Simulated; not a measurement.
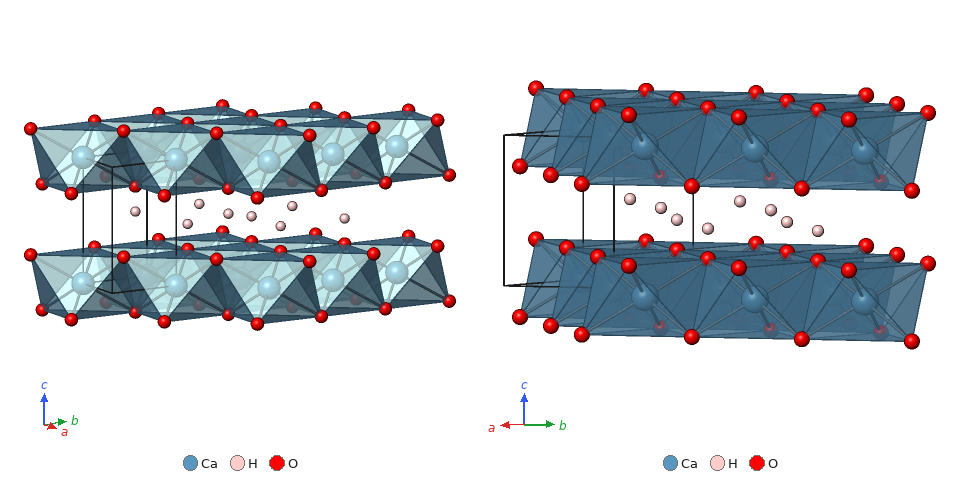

Polyhedra are drawn about Ca (bonds: Ca–O below 2.6 Å); other atoms are plain spheres. Two views of the same piece.

CaH2O2 (space group P-3m1, No. 164): the geometry relaxed at fixed volume with DFT r2SCAN, scalar-relativistic, plane waves, PAW.

Q: What figure surrounds each Ca atom, and what does it share with the other drawn polyhedra?

A: Ca: CaO6 octahedron, sharing edges with six neighbours.

Q: What is the connectivity of the polyhedra: isolated, groups, chains, layers or framework?

A: They form layers of edge-sharing octahedra parallel to (001). Their corner atoms also have H as close neighbours (those links are not drawn).

The r2SCAN fixed-volume relaxation behind this (5 atoms in its input) took 36 s of wall time on one thread of AMD EPYC 7R43 (Zen 3). The host was shared with other jobs. The program was a development build.
